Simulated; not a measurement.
ScCl. A set of calculations on one system.

Space group R-3m; not relaxed (largest force 0.5 eV/Å).

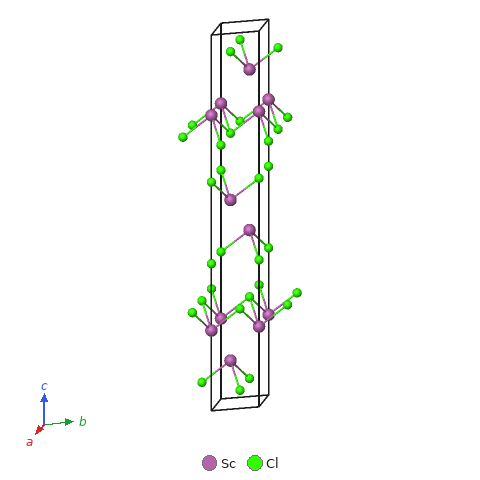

The conventional cell.

Input

```
crystal:
  lattice:
    - [-1.7365, 3.0077062273, 0.0]
    - [-3.473, 0.0, 0.0]
    - [-1.7365, 1.0025687424, 8.9033333333]
  atoms:
    - { symbol: Sc, position: [0.7863, 0.7863, 0.6411] }
    - { symbol: Sc, position: [0.2137, 0.2137, 0.3589] }
    - { symbol: Cl, position: [0.6086, 0.6086, 0.1742] }
    - { symbol: Cl, position: [0.3914, 0.3914, 0.8258] }
basis:
  ecutwfc: 500
  fft_grid_basis: typed
kpoints:
  mp_grid: { grid: [9, 9, 10] }
hamiltonian:
  xc: r2scan
  pseudopotentials: { kind: paw }
scf:
  occupations: { method: gaussian, width: 0.05 }
output:
  forces: true
  stress: true
  eigenvalues: true
  bader: true
  write_density: true
  volumetric_format: npy
  elf: true
```

Command:

```sh
dft run input.yaml --threads 1 --pin off --max-ram 2560MiB --backend cpu --events-out ev --progress --plain --runs-dir out
```

The picture shows the conventional cell (a = 3.47 Å, b = 3.47 Å, c = 26.71 Å, α = 90.00°, β = 90.00°, γ = 120.00°).

Level of theory: DFT r2SCAN, scalar-relativistic, plane waves, PAW.

Core electrons are frozen (PAW), so the maps are meaningful between the atoms, not at the nuclei.

### 1. Bonding charge

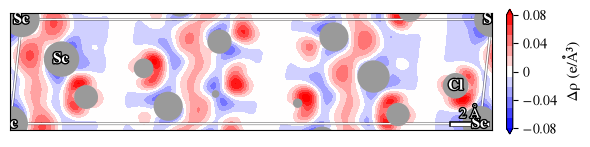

Density of the crystal less the sum of free-atom densities: a map on the (111) plane of the conventional cell, with grey discs over the atomic cores. Cores are masked to 1.0 Å (Sc) and 0.7 Å (Cl).

Describe the bonding charge.

Answer. Cl–Sc (2.59 Å): Δρ is +0.04 e/Å³ at the midpoint.
- Sc–Sc (3.21 Å): Δρ is +0.03 e/Å³ at the midpoint.
- Over the whole cell, outside the masked cores, the largest gain, 0.09 e/Å³, lies 0.9 Å from a chlorine nucleus, and the largest loss lies at the edge of the masked core of Sc.
- In all about 0.20 e an atom is rearranged against the free atoms.
- Bader charges: Sc +0.77 and Cl −0.77 e.

### 2. One group of states

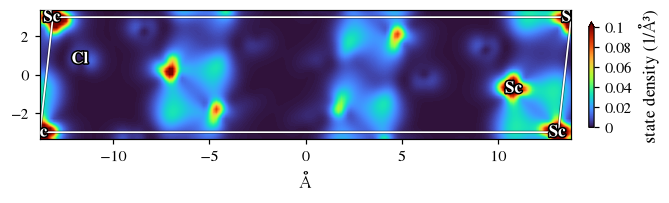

Density of the Kohn–Sham states from −0.25 to +0.25 eV about the Fermi level (the states at the Fermi level), scaled to one electron a cell: a map on the (111) plane of the conventional cell.

What is the character of these states?

Answer. Löwdin projections on the PAW files' atomic orbitals give Sc 3d (90 %). In space (atomic cells sized by Bader volumes) the density divides as Sc about 85 % and Cl about 15 %.

### 3. Change of volume

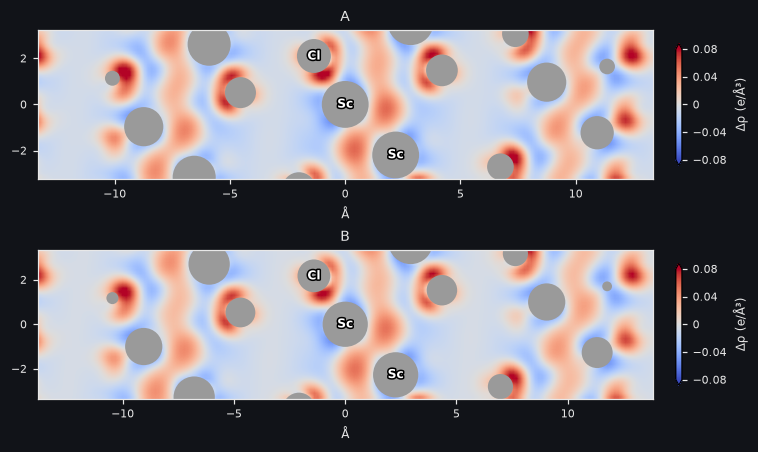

ScCl: deformation density on the (111) plane of the conventional cell at two volumes, with the same fractional coordinates and one colour scale. Grey discs cover the cores. Panel A has 90 % of the volume of panel B.

What changes between the database cell and the scaled one?

Answer. From B to A, Cl–Sc goes from 2.59 to 2.50 Å, and Δρ at its midpoint from +0.04 to +0.05 e/Å³.
The pressure is 0.5 GPa in B and 8.5 GPa in A.
Bader charges in B: Sc +0.77 and Cl −0.77 e; in A: Sc +0.76 and Cl −0.76 e.
The rearranged charge is 0.20 e an atom in B and 0.20 e in A.
The scaled cell isn't relaxed: forces reach 0.5 eV/Å.

### 4. Moving an atom

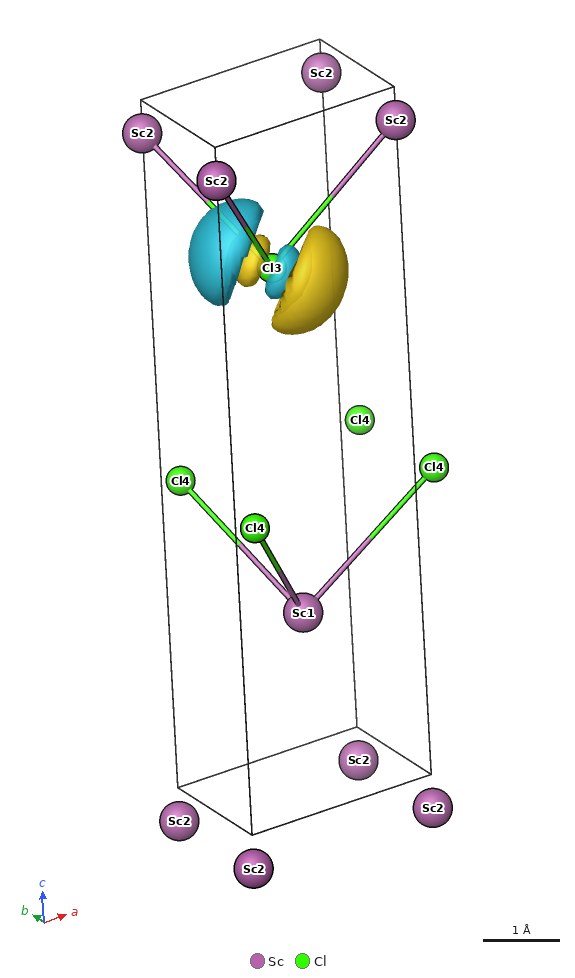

ScCl: one atom of the 4-atom cell (and its periodic copies) was moved a little. Density after less density before, yellow at +0.15 and cyan at −0.15 e/Å³, seen slightly off an axis; cell a = 3.47 Å, b = 3.47 Å, c = 9.13 Å, α = 79.03°, β = 79.03°, γ = 60.00°. The lobes lie largely inside the PAW sphere, where the density is a smoothed one.

Not relaxed before the move (largest force component 0.5 eV/Å).

Which atom moved, and which way?

Answer. Cl3 moved towards the yellow lobe, to the right in the picture. In the run the shift was 0.10 Å roughly along [1 −1 0] in the axes of the cell drawn.

How much does the computed force on the atom change?

Answer. The force on it changes by 0.29 eV/Å along the move, against it: a stiffness of about 2.9 eV/Å² for this sublattice shift.

### 5. Putting it together

Charge passes from Sc (Pauling electronegativity 1.36) to Cl (3.16), the direction that the scale predicts; the Bader charges fall short of whole formal charges, as they usually do. The two pressures give a mean stiffness −ΔP/Δln V of about 76 GPa over this range, with the atoms held at their fractional positions.

Time and hardware: 4 timed runs behind this (inputs of 4 atoms) took 1.8 to 7 min of wall time each, on one thread of Arm Neoverse N1. The hosts were shared, so the times are rough. The program was a development build.
